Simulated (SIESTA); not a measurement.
## A series of single points on Ag

System: Ag (2 atoms in the cell).
Method: Kohn-Sham DFT of a periodic cell, PBEsol, PseudoDojo 0.4 standard, converted to PSML, no spin polarisation (SIESTA 5.4.2).

The 7 runs differ only in the geometry, by an even scaling of the cell at fixed fractional positions. The structure derives from an entry of the Crystallography Open Database.

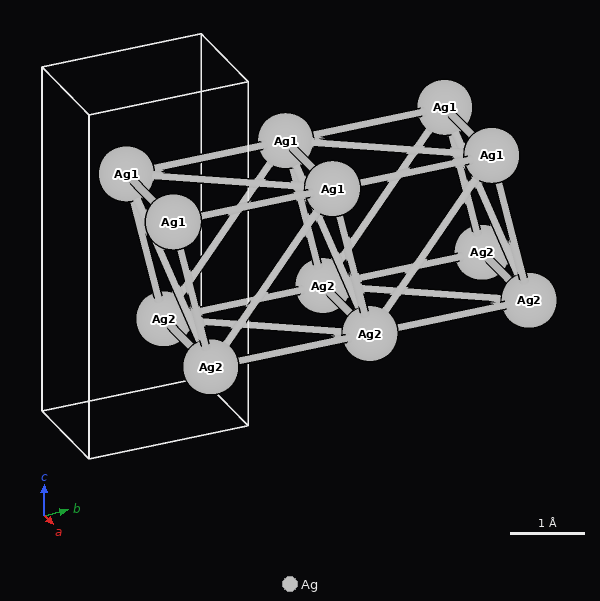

Figure 1. The structure of run 4 (ball-and-stick view of the cell of the calculation, repeated 2 × 3 × 1, seen slightly off an axis; atoms are numbered from 1 in the order of the input). An atom can appear more than once, as a periodic image.

## Input of run 4
```
SystemName                      Ag
SystemLabel                     Ag
NumberOfSpecies                 1
NumberOfAtoms                   2
%block ChemicalSpeciesLabel
  1  47 Ag
%endblock ChemicalSpeciesLabel

LatticeConstant                 1.0 Ang
%block LatticeVectors
     2.9300000000     0.0000000000     0.0000000000
    -1.4650000000     2.5374544331     0.0000000000
     0.0000000000     0.0000000000     4.7900000000
%endblock LatticeVectors
AtomicCoordinatesFormat         Fractional
%block AtomicCoordinatesAndAtomicSpecies
     0.6666666667     0.3333333333     0.7500000000  1  Ag
     0.3333333333     0.6666666667     0.2500000000  1  Ag
%endblock AtomicCoordinatesAndAtomicSpecies

%block kgrid.MonkhorstPack
   10   0   0  0.0
    0  10   0  0.0
    0   0   6  0.0
%endblock kgrid.MonkhorstPack
XC.Functional                   GGA
XC.Authors                      PBEsol
PAO.BasisSize                   DZP
PAO.EnergyShift                 0.003 Ry
Mesh.Cutoff                     800 Ry
OccupationFunction              FD
ElectronicTemperature           0.05 eV
MaxSCFIterations                120
SCF.MustConverge                false
SCF.Mixer.Method                Pulay
SCF.Mixer.Weight                0.25
SCF.Mixer.History               8
SCF.DM.Tolerance                5.0e-05
SCF.H.Tolerance                 1.0e-03 eV
WriteForces                     true
Charge.Mulliken                 end
%block PAO.Basis
  Ag 5
  n=4 0 2
    2.721 0.000
  n=5 0 2
    7.906 0.000
  n=4 1 2
    3.101 0.000
  n=5 1 1
    7.906
  n=4 2 2
    5.119 0.000
%endblock PAO.Basis
```

Command:
```bash
siesta Ag.fdf > Ag.out 2>&1
```

Run 3 differs from it as follows:
```diff
-     2.9300000000     0.0000000000     0.0000000000
-    -1.4650000000     2.5374544331     0.0000000000
-     0.0000000000     0.0000000000     4.7900000000
+     2.9103349780     0.0000000000     0.0000000000
+    -1.4551674890     2.5204240244     0.0000000000
+     0.0000000000     0.0000000000     4.7578513803
```

## Results, with one run withheld

```tsv
run	volume per atom (Å³)	free energy per atom, from the lowest run given (meV)	pressure (GPa)
1	16.738	0.00	0.54
2	17.094	1.85	−2.10
3	17.450	?	?
4	17.806	20.43	−6.11
5	18.162	36.00	−7.87
6	18.518	55.16	−9.29
7	18.875	77.17	−10.51
```

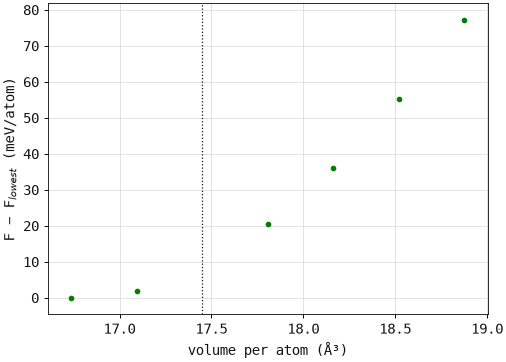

Figure 2. Free energy per atom of the runs given; the dotted line marks run 3.

Estimate the energy of run 3 from the others.

A cubic polynomial in V^(−2/3) (the Birch–Murnaghan form), fitted to the 6 runs given, misses them by at most 0.08 meV per atom. With x = V^(−2/3) − 0.14647 Å⁻², it reads F = 21.753 − 7212.5 x + 5.7794e+05 x² + 2.9498e+06 x³ (meV per atom). At run 3 it gives 8.85 meV per atom, and the run itself gives 8.92. The slope of the fit gives a pressure −dF/dV of −4.24 GPa there, and the run prints −4.20 GPa. The fit has its minimum at 16.802 Å³ per atom, where V d²F/dV² gives 124 GPa. Cell shape and fractional positions are held, so this is the stiffness under even scaling; the relaxed bulk modulus wasn't computed.

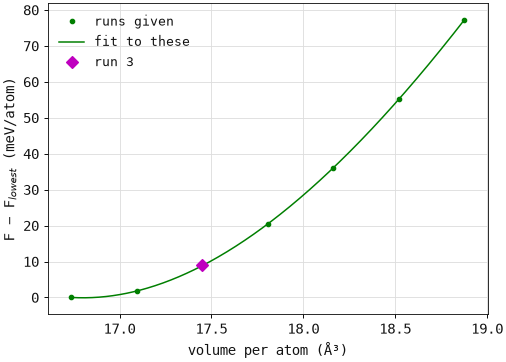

Figure 3. The fit and the withheld run.

## Some lines of the output (run 3)
```
[...]
outcell: Cell volume (Ang**3)        :     34.9002
stepf: Fermi-Dirac step function
siesta: Etot    =     -8425.679714
siesta: FreeEng =     -8425.690304
        iscf     Eharris(eV)        E_KS(eV)     FreeEng(eV)     dDmax    Ef(eV) dHmax(eV)
siesta: E_KS(eV) =            -8429.2883
siesta: E_KS - E_eggbox =     -8429.2883
siesta: Etot    =     -8429.288282
siesta: FreeEng =     -8429.293935
siesta:         Fermi =      -3.324286
siesta: Cell volume =         34.900163 Ang**3
    Orbital volume contribution        =           2.121040 eV
```

Notes: Points of doubt noted for this run: mulliken charges of long orbitals. With a small basis of atomic orbitals these values can differ much from converged plane-wave results.

Cost: 7 timed runs behind this (PBEsol single point; inputs of 2 atoms) took 40 to 65 s of wall time each (median 49 s), on one thread of Intel Xeon Platinum 8488C (Sapphire Rapids). The hosts were shared with other jobs.
